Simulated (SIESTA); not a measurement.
## Energy of MgTe along an even scaling of the cell

System: MgTe (Fm-3m, 2 atoms in the cell).
Method: Kohn-Sham DFT of a periodic cell, PBEsol, PseudoDojo 0.4 standard, converted to PSML, no spin polarisation (SIESTA 5.4.2).

The 7 runs differ only in the geometry, by an even scaling of the cell at fixed fractional positions. The structure derives from a Materials Project entry.

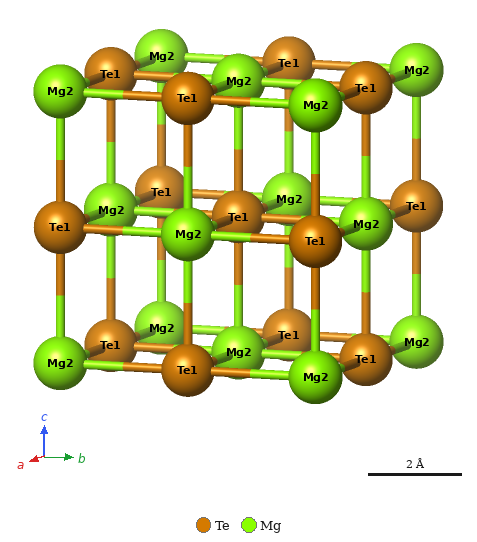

Figure 1. The structure of run 4 (ball-and-stick view of the cell 4 times as large as that of the calculation, set on its symmetry axes, seen slightly off an axis; atoms are numbered from 1 in the order of the input). An atom can appear more than once, as a periodic image.

### Input of run 4
```
SystemName                      MgTe
SystemLabel                     MgTe
NumberOfSpecies                 2
NumberOfAtoms                   2
%block ChemicalSpeciesLabel
  1  52 Te
  2  12 Mg
%endblock ChemicalSpeciesLabel

LatticeConstant                 1.0 Ang
%block LatticeVectors
     0.0000000000     2.9723952200     2.9723952200
     2.9723952200     0.0000000000     2.9723952200
     2.9723952200     2.9723952200     0.0000000000
%endblock LatticeVectors
AtomicCoordinatesFormat         Fractional
%block AtomicCoordinatesAndAtomicSpecies
     0.5000000000     0.5000000000     0.5000000000  1  Te
     0.0000000000     0.0000000000     0.0000000000  2  Mg
%endblock AtomicCoordinatesAndAtomicSpecies

%block kgrid.MonkhorstPack
    8   0   0  0.0
    0   8   0  0.0
    0   0   8  0.0
%endblock kgrid.MonkhorstPack
XC.Functional                   GGA
XC.Authors                      PBEsol
PAO.BasisSize                   DZP
PAO.EnergyShift                 0.003 Ry
Mesh.Cutoff                     800 Ry
OccupationFunction              FD
ElectronicTemperature           0.05 eV
MaxSCFIterations                120
SCF.MustConverge                false
SCF.Mixer.Method                Pulay
SCF.Mixer.Weight                0.25
SCF.Mixer.History               8
SCF.DM.Tolerance                5.0e-05
SCF.H.Tolerance                 1.0e-03 eV
WriteForces                     true
Charge.Mulliken                 end
%block PAO.Basis
  Te 4
  n=5 0 2
    5.613 0.000
  n=5 1 2
    7.253 0.000
  n=4 2 2
    3.260 0.000
  n=5 2 1
    7.253
  Mg 4
  n=2 0 2
    2.604 0.000
  n=3 0 2
    8.229 0.000
  n=2 1 2
    2.943 0.000
  n=3 1 1
    8.229
%endblock PAO.Basis
```

Command:
```bash
siesta < MgTe.fdf > MgTe.out 2>&1
```

Run 5 differs from it as follows:
```diff
-     0.0000000000     2.9723952200     2.9723952200
-     2.9723952200     0.0000000000     2.9723952200
-     2.9723952200     2.9723952200     0.0000000000
+     0.0000000000     2.9920805302     2.9920805302
+     2.9920805302     0.0000000000     2.9920805302
+     2.9920805302     2.9920805302     0.0000000000
```

### Results, with one run withheld

```csv
run,volume per atom (Å³),"free energy per atom, from the lowest run given (meV)",pressure (GPa),gap on the mesh (eV)
1,24.686,18.51,3.83,0.36
2,25.211,8.23,2.46,0.35
3,25.736,2.22,1.24,0.35
4,26.262,0.00,0.17,0.34
5,26.787,?,?,?
6,27.312,5.17,−1.70,0.33
7,27.837,12.09,−2.48,0.32
```

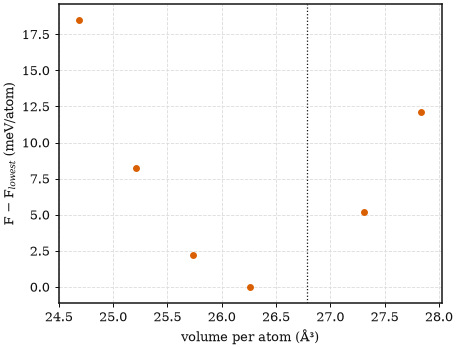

Figure 2. Free energy per atom of the runs given; the dotted line marks run 5.

What should run 5 give?

A cubic polynomial in V^(−2/3) (the Birch–Murnaghan form), fitted to the 6 runs given, misses them by at most 0.04 meV per atom. With x = V^(−2/3) − 0.11355 Å⁻², it reads F = 0.17967 + 881.68 x + 7.39e+05 x² + 1.4964e+06 x³ (meV per atom). At run 5 it gives 1.07 meV per atom, and the run itself gives 1.08. The slope of the fit gives a pressure −dF/dV of −0.82 GPa there, and the run prints −0.81 GPa. The fit has its minimum at 26.342 Å³ per atom, where V d²F/dV² gives 50.8 GPa: the bulk modulus at this level, since symmetry fixes the shape and the positions. The gap on the mesh goes, without turning, from 0.36 eV in run 1 to 0.32 eV in run 7; run 5 has 0.34 eV. These are gaps of this functional on this mesh, which can miss the band edges; they aren't the measured gap.

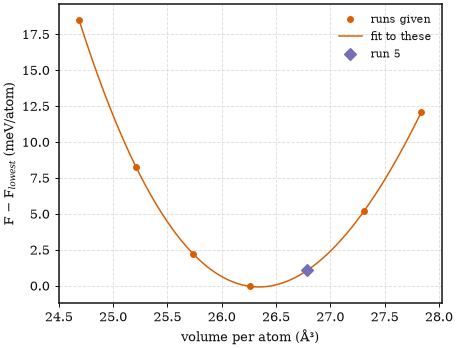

Figure 3. The fit and the withheld run.

### Some lines of the output (run 5)
```
[...]
outcell: Cell volume (Ang**3)        :     53.5735
stepf: Fermi-Dirac step function
siesta: Etot    =     -4462.921823
siesta: FreeEng =     -4462.921824
        iscf     Eharris(eV)        E_KS(eV)     FreeEng(eV)     dDmax    Ef(eV) dHmax(eV)
siesta: E_KS(eV) =            -4463.1037
siesta: E_KS - E_eggbox =     -4463.1037
siesta: Etot    =     -4463.103676
siesta: FreeEng =     -4463.104107
siesta:         Fermi =      -4.501375
siesta: Cell volume =         53.573477 Ang**3
    Orbital volume contribution        =           1.936112 eV
```

Notes: Points of doubt noted for this run: mulliken charges of long orbitals. With a small basis of atomic orbitals these values can differ much from converged plane-wave results.

Cost: 6 timed runs behind this (PBEsol single point; inputs of 2 atoms) needed 25 to 28 s of wall time each (median 26 s), on one thread of Arm Neoverse V1. The hosts were shared, so the times are rough.
